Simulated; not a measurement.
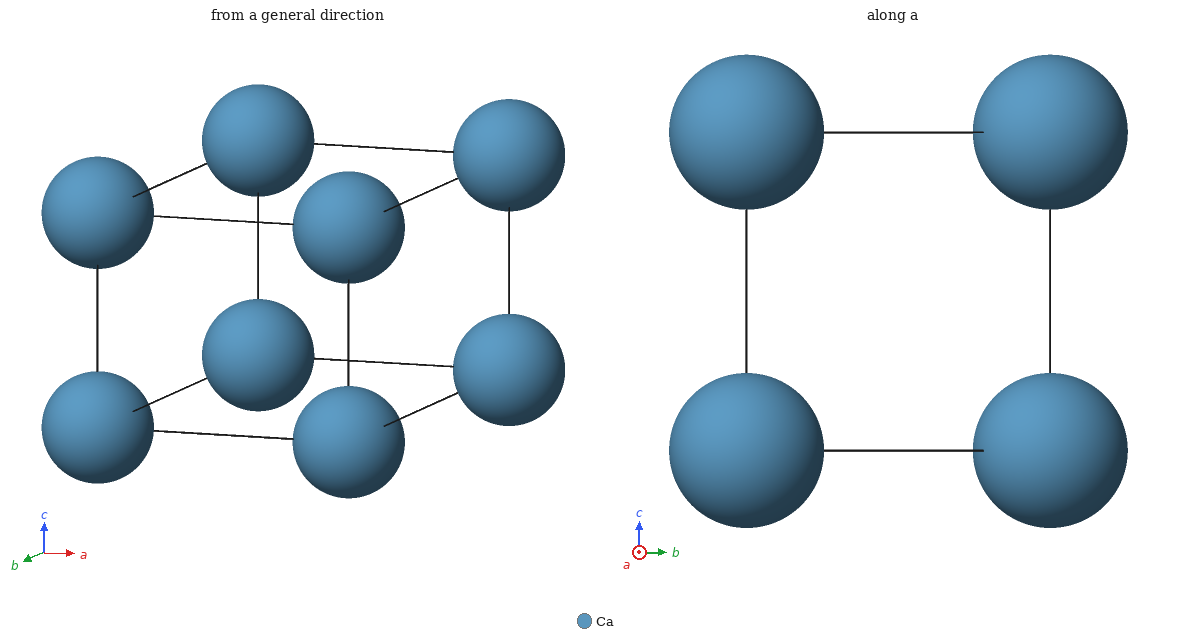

Shown here is a spheres-only view of the crystal, taken from a general direction and along the a axis. Atoms at the boundary of the conventional unit cell (the box) are drawn once for each face, edge or corner they touch.

Unit-cell dimensions: a = 3.97 Å, b = 3.97 Å, c = 3.61 Å, α = 90.00°, β = 90.00°, γ = 120.00°.

### How many atoms are there in one cell?

1 (calcium), counting shared atoms by their share.

### Space group?

P6/mmm (No. 191), with Ca on 1a.

### Structure type?

Simple hexagonal.

Starting structure: a structure listed in the Materials Project, with elements exchanged, so it need not be a known form of the compound. The cell was then strained or its atoms displaced on purpose. It was the input of a calculation with the program.

Time and hardware: the PBE single point behind this took 2 s of wall time on one thread (processor not recorded). The program was a development build.
